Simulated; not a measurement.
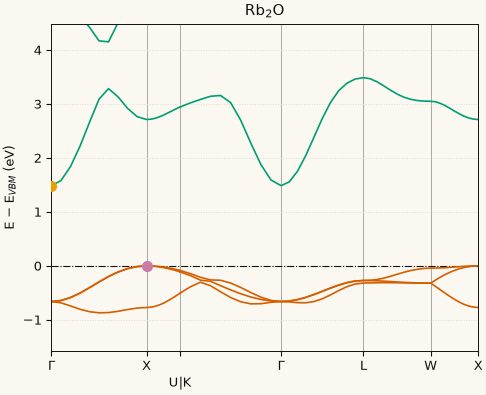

Band structure of antifluorite-type Rb2O, space group Fm-3m, 3 atoms in the primitive cell, relaxed with r2SCAN (cubic a = 6.749 Å). Level of theory: PBE, built-in PAW set, no spin polarisation, no spin-orbit coupling, 6×6×6 k mesh, 420 eV cutoff. Energies are counted from the top of the valence band.

The material is gapped. The gap along this path is 1.49 eV and indirect, from the valence-band top at X to the conduction-band bottom at Γ; the smallest direct gap is 2.15 eV, at Γ. At W the top valence band lies only 0.04 eV lower. Two bands meet at the valence-band top at X: it is doubly degenerate (spin aside). The top valence band spans 0.7 eV and the lowest conduction band 2.0 eV. The direct gaps are 2.71 eV at X, 2.15 eV at Γ and 3.76 eV at L.

LDA, GGA and most meta-GGA functionals understate gaps.

Timing: the PBE band structure behind this (3 atoms in its input) took 1.4 s of wall time on 2 threads (processor not recorded). Command: `dft run input.yaml --threads 2 --pin off --max-ram 2211MiB --backend cpu --events-out ev --progress --plain --runs-dir out`. The program was a development build.
